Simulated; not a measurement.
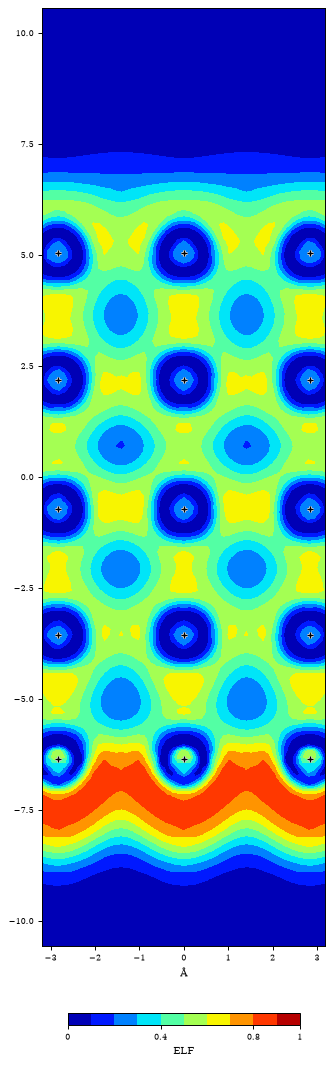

The electron localisation function on a plane through atoms (crosses mark nuclei in the plane).

These are results of an electronic-structure code, DFT PBEsol, scalar-relativistic, plane waves, PAW, not measurements.

Candidates:
A. CuI (slab), a = 4.20 Å, b = 4.20 Å, c = 28.36 Å, α = 90.00°, β = 90.00°, γ = 90.00°. Computed without spin polarisation.
B. Al (slab), a = 2.84 Å, b = 4.02 Å, c = 27.78 Å, α = 90.00°, β = 90.00°, γ = 90.00°. 
C. SrPd₃O₄, a = 5.80 Å, b = 5.80 Å, c = 5.80 Å, α = 90.00°, β = 90.00°, γ = 90.00°. Space group Pm-3n.

> Which candidate gave the map?

Candidate B: Al on the (010) plane of the calculation cell, a cut from vacuum to vacuum, which holds Al. Al–Al (2.80 Å): the ELF peaks at about 0.70 between the atoms. Al–Al (2.84 Å): the ELF peaks at about 0.80 between the atoms.

Run times: 3 timed runs behind this (inputs of 10 to 16 atoms) needed 46 s to 6.2 min of wall time each, on 1 to 4 threads of AMD EPYC 9R45 (Zen 5) or Arm Neoverse V1. The hosts were shared, so the times are rough. The program was a development build.
